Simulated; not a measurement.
## Single-point calculation, with input and output: Li

The run: single-point calculation of Li (P1, 4 atoms in the cell). Method and program: DFT PBE, scalar-relativistic, plane waves, PAW, no spin polarisation.

The structure derives from a Materials Project entry. It belongs to a series of runs on one base structure; here: a random strain and shift of atoms, as far as a chosen symmetry allows. Figures and captions count atoms from 1; the log counts them from 0 in places.

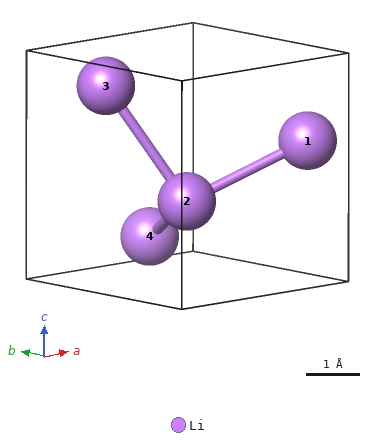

*The structure as given in the input (ball-and-stick view of the cell of the calculation, seen at an oblique angle; atoms are numbered from 1 in the order of the input).*

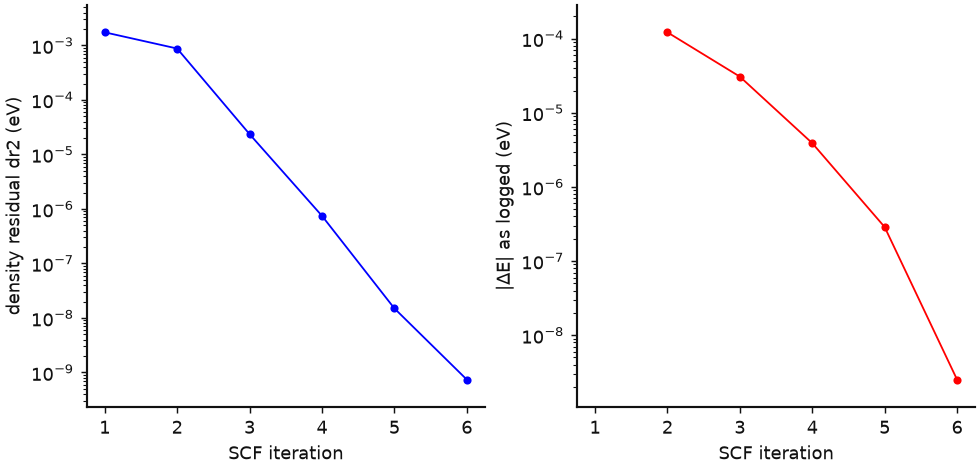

*Convergence of the self-consistent field: density residual dr2 and size of the energy change against the SCF iteration.*

The residual falls at every step.

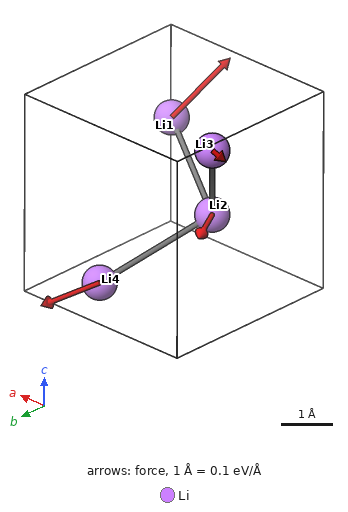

*Forces on the atoms as red arrows (ball-and-stick view of the cell of the calculation, seen at an oblique angle; atoms are numbered from 1 in the order of the input).*

The largest act on Li1 (0.17 eV/Å); Li4 (0.15 eV/Å); Li2 (0.10 eV/Å). The geometry is not a stationary point of this energy.

The input and output of the run follow.

**Input file**
```yaml
crystal:
  lattice:
    - [4.2661511404, -0.0452125694, -0.0062807609]
    - [-0.0452125694, 4.2503378772, -0.0038753631]
    - [-0.0062807609, -0.0038753631, 4.3918554466]
  atoms:
    - { symbol: Li, position: [0.8726328523, 0.1270932637, 0.6156978927] }
    - { symbol: Li, position: [0.374020232, 0.3694001229, 0.3780611437] }
    - { symbol: Li, position: [0.12840656, 0.6270102005, 0.8794507683] }
    - { symbol: Li, position: [0.6249403557, 0.8764964129, 0.1267879504] }
basis:
  ecutwfc: 420
kpoints:
  mp_grid: { grid: [10, 10, 8] }
hamiltonian:
  xc: pbe
scf:
  occupations: { method: gaussian, width: 0.1 }
output:
  forces: true
  stress: true
  eigenvalues: true
  populations: true
```

Launch command:
```bash
dft run input.yaml --threads 1 --pin off --max-ram 1331MiB --backend cpu --events-out ev --progress --plain --runs-dir out
```

**Output**
```
Engine: dft, x86_64-unknown-linux-gnu
Pseudopotentials: kind: paw
Pseudopotential: Li, paw, valence charge 3, recommended cutoff 420 eV (normal), Li.paw
Functional definition: PBE
  parameter kappa = 0.804
  parameter beta = 0.06672455060314922
  exchange = pbe_x(kappa = kappa, mu = beta*pi^2/3)
  correlation = pbe_c(beta = beta)
Crystal: 4 atoms, lattice volume = 79.626 Å³
Basis set: ecut = 420 eV, 1551 PW (Γ), exchange–correlation on 60×60×60 points (8 copies of the dense FFT grid, shifted against one another)
Bands: 10, of which v1, the nominal top of the filled ones, is band 6 counted from 1 (5 counted from 0)
Symmetry: 1 space group operations
Space group: P1 (ITA 1), of the structure as read, at distance tolerance 4.3e-5 Å
k-points: 404 of 800 (time reversal used)
Non-local potential: Li, projectors of the file, l = 0: 3, l = 1: 2, l = 2: 1
PAW form: soft (Blöchl's): semilocal exchange-correlation on the pseudo side does not see the compensation charge
PAW one-centre angular grid: Li, 110 points (default); XC on 64 Gauss nodes
Initial density: superposition of atomic densities (neutral atoms: chi_scale 0, normalization atom), corrected by the library's trained network
Initial wavefunctions: pseudopotential atomic-orbital guess
Functional: x = pbe(κ = 0.804, μ = 0.2195149727645171), c = pbe(β = 0.06672455060314922)
SCF iter   1: F=—  HF=-817.673188 eV  |F-HF|=—  |Δ(HF+E_count)|=         —  Δρ=1.16e-3  dr2=1.74e-3  ethr=1.77e-3  ⟨swp⟩=4.1  Hψ=21649  notcnv=0
preconditioner: auto → none  [metal: Δε(μ)=0.026 eV  Ē_g=3.764 eV  σ=0.100 eV  W_gap=0.14  n_scr=6 (ndim 8)  ℏωp=8.3 eV  f_vac=0.000  D(μ)=1.09/eV (n_scr^D=6)  sad-step TF]
SCF iter   2: F=—  HF=-817.673066 eV  |F-HF|=—  |Δ(HF+E_count)|=   1.22e-4  Δρ=7.97e-4  dr2=8.77e-4  ethr=1.45e-5  ⟨swp⟩=1.0  Hψ=7289  notcnv=0
SCF iter   3: F=—  HF=-817.673097 eV  |F-HF|=—  |Δ(HF+E_count)|=   3.08e-5  Δρ=1.27e-4  dr2=2.36e-5  ethr=7.31e-6  ⟨swp⟩=1.0  Hψ=4026  notcnv=0
SCF iter   4: F=—  HF=-817.673093 eV  |F-HF|=—  |Δ(HF+E_count)|=   3.90e-6  Δρ=2.13e-5  dr2=7.48e-7  ethr=1.97e-7  ⟨swp⟩=1.0  Hψ=4053  notcnv=0
iter 5 did not close the SCF: its close was put off for the readings that it lacked (scf_convergence_deferred on its scf_iter line)
SCF iter   5: F=-817.673093 eV  HF=-817.673093 eV  |F-HF|=5.68e-9  |Δ(HF+E_count)|=   2.88e-7  Δρ=3.43e-6  dr2=1.50e-8  ethr=6.24e-9  ⟨swp⟩=2.6  Hψ=6148  notcnv=0
SCF iter   6: F=-817.673093 eV  HF=-817.673093 eV  |F-HF|=6.26e-10  |Δ(HF+E_count)|=   2.52e-9  Δρ=1.34e-6  dr2=7.41e-10  ethr=1.25e-10  ⟨swp⟩=1.1  Hψ=12363  notcnv=0
SCF 1 converged in 6 iterations: F = -817.673093 eV  dr2 = 7.41e-10
  greatest PAW one-centre occupation: 1.000 electrons in one spin orbital (limit 2), on the Li atom at site 1 (counted from 0), in its partial waves of l = 0
SCF converged after 6 iterations
Free energy (F): -817.673093 eV
Harris-Foulkes:  -817.673093 eV  (|F-HF|=6.26e-10)
Internal energy: -817.667647 eV  (E = F + TS)
E sigma→0 (E₀):  -817.670370 eV
Entropy (-TS):   -0.005446 eV (-1.361 meV/atom)
Fermi energy:    1.345944 eV
--- Per-component energies (eV) ---
  E_band       = -367.877933
  E_kinetic    = 85.452335
  E_local      = -540.097097  (includes V_loc(G=0)·N_el)
  E_nonlocal   = -132.833928
  E_hartree    = 161.105910
  E_xc         = -40.411972
  E_vxc        = -52.030137  (∫ρ·V_xc dr)
  E_paw        = -84.089472  (= ΣΔE_a)
  E_vpaw       = -50.581153  (= ΣTr[D̂ρ^β])
  E_aug_tail   = 0.000074  (compensation charges beyond the density's cutoff)
  E_ewald      = -266.793496
  E_smearing   = -0.005446  (= −TS)
  E_closure    = -0.000000  (closes the sum)
  Σ components = -817.673093   (vs F -817.673093, Δ=0.00e0)
--- Forces (eV/Å), atoms counted from 1 ---
  atom   1  Li    -0.05138169    -0.11723816     0.10969237
  atom   2  Li    -0.04496149     0.08772726    -0.00736030
  atom   3  Li    -0.02486929    -0.01625432    -0.02418553
  atom   4  Li     0.12121241     0.04576549    -0.07814691
  max |Σ_I F_I| component: 3.65e-7 eV/Å
--- Stress (GPa, compression-positive) ---
        1.462349       0.146489       0.278687
        0.146489       0.713456       0.281018
        0.278687       0.281018       1.605775
  P = ⅓ Tr σ = 1.2605 GPa (12.605 kbar)
--- Band table (eV; the first three rows and the last of 404) ---
  k-point 0: bands = ["-45.8781", "-45.8285", "-45.8155", "-45.8054", "-2.4616", "3.3104", "3.4585", "3.6958", "3.7495", "3.7875"]
  k-point 1: bands = ["-45.8765", "-45.8313", "-45.8146", "-45.8050", "-2.3724", "2.0324", "3.6368", "3.7699", "3.8934", "3.9710"]
  k-point 2: bands = ["-45.8719", "-45.8381", "-45.8131", "-45.8043", "-2.1036", "0.8277", "3.6849", "3.8250", "4.2020", "4.2811"]
  k-point 403: bands = ["-45.8450", "-45.8394", "-45.8259", "-45.8165", "1.2795", "1.3181", "1.3808", "1.4122", "3.1932", "3.2350"]
--- Löwdin populations: 4 sites ---
  site symbol       q [e]
     0     Li      2.8726
     1     Li      2.8756
     2     Li      2.8678
     3     Li      2.8729
  spilling = 0.042593 (of n_electrons = 12.000000)
```

**File populations.tsv**
```
# site	symbol	l	j	q
# orbitals = lowdin
# n_electrons = 12.000000
# spilling = 0.042593
0	Li	0_1S	-	1.969151
0	Li	0_2S	-	0.903452
1	Li	0_1S	-	1.969091
1	Li	0_2S	-	0.906533
2	Li	0_1S	-	1.970134
2	Li	0_2S	-	0.897650
3	Li	0_1S	-	1.969155
3	Li	0_2S	-	0.903719
```

**Results in brief**

| quantity | value |
| --- | --- |
| outcome | converged |
| space group (tolerance 0.01 Å) | P1 (1) |
| electrons treated | 12 |
| free energy | −817.6731 eV |
| Fermi energy | 1.346 eV |
| gap on the k-point mesh | none (metallic) |
| pressure | 1.26 GPa |
| largest force (length of the vector) | 0.169 eV/Å |
| hardware | 1 thread of an x86-64 CPU, shared host |
| wall time | 71 s |
| peak memory | 0.67 GiB |
